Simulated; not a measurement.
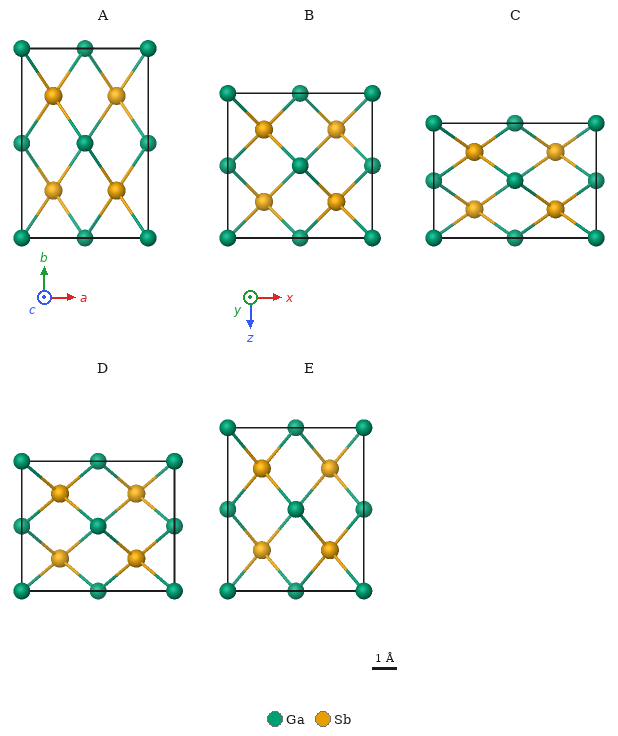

Energy scan for solid GaSb (F-43m), in which the ratio of the cell's length along z to its lengths across, counted as 1 for the reference, is changed at fixed volume (a tetragonal or Bain path), with the atoms kept at their fractional coordinates. x, y and z are the Cartesian axes of the input. The picture is a ball-and-stick view of the conventional cell (4 times the calculation's cell), seen along the c axis. Lengths and directions refer to the drawn axes.

These are results of DFT PBEsol, scalar-relativistic, plane waves, PAW, not measurements. (plane-wave cutoff 420 eV; k-point mesh 16 × 16 × 16; occupations gaussian; smearing width 0.15 eV; no spin polarisation). Energies (free energies at the smearing named) are counted from the cell as listed in its source, which wasn't relaxed.

Question: Order these geometries by energy, lowest first.

Answer: Lowest first: B (the relative ratio 1.00, 0 meV/atom), D (the relative ratio 0.85, 54 meV/atom), E (the relative ratio 1.20, 103 meV/atom), C (the relative ratio 0.707, 167 meV/atom), A (the relative ratio 1.50, 405 meV/atom). Over the whole scan: the lowest computed point lies at the relative ratio 1.00 (0 meV/atom). At the ends of the scan the energy is 218 meV/atom (0.65) and 405 meV/atom (1.50). The distortion takes the space group from F-43m to I-4m2. At the relative ratio 1.50 the cell of the drawing goes a 6.118 → 5.345 Å, b 6.118 → 8.017 Å, c 6.118 → 5.345 Å.

Run times: 13 of the runs behind this (PBEsol single point; inputs of 2 atoms) took 11 to 45 s of wall time each (median 28 s), on one thread of Intel Xeon at 2.7 GHz. Launch command: `dft run input.yaml --threads 1 --pin off --max-ram 2560MiB --backend cpu --events-out ev --progress --plain --runs-dir out`. The hosts were shared, so the times are rough. The program was a development build.
